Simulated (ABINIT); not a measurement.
```
CELL_PARAMETERS angstrom
3.16000 0.00000 0.00000
-1.58000 2.73664 0.00000
0.00000 0.00000 18.45000
ATOMIC_POSITIONS crystal
Mo 0.00000 0.00000 0.00000
Mo 0.66667 0.33333 0.33333
Mo 0.33333 0.66667 0.66667
S 0.33333 0.66667 0.08367
S 0.00000 0.00000 0.41700
S 0.66667 0.33333 0.75033
S 0.00000 0.00000 0.25000
S 0.66667 0.33333 0.58333
S 0.33333 0.66667 0.91667
```

Space group R3m; computed pressure about −2 GPa in this cell.

Computed with Kohn-Sham DFT of a periodic cell, LDA, JTH PAW LDA v2.0 in ABINIT 10.8.3.

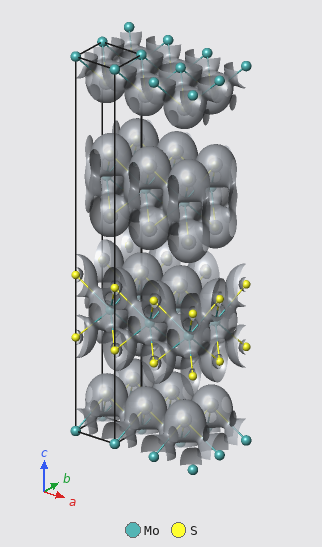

MoS2. Isosurface of the valence charge density (pseudo) at 0.5 e/Å³ (grey), seen slightly off an axis. Sticks mark near contacts.

### How is the density connected at this value?

At this value the density is joined into sheets; it holds about 70 % of the electrons treated as valence. It bridges the sampled Mo–S (2.39 Å) contacts, where the density stays above the isovalue. On the grid the lowest density along these lines, outside the cores, is 0.63 e/Å³ (Mo–S, 2.39 Å).

### Metal or insulator at this level of theory?

It is gapped, with a Kohn–Sham gap of 0.88 eV at the computed k-points, an upper bound to the gap of this method.

Run time: the LDA band structure behind this (3 atoms in its input) needed 4.6 min on one thread of Arm Neoverse V2. Command: `abinit run.abi > log 2>&1`. The host was shared, so the time is rough.
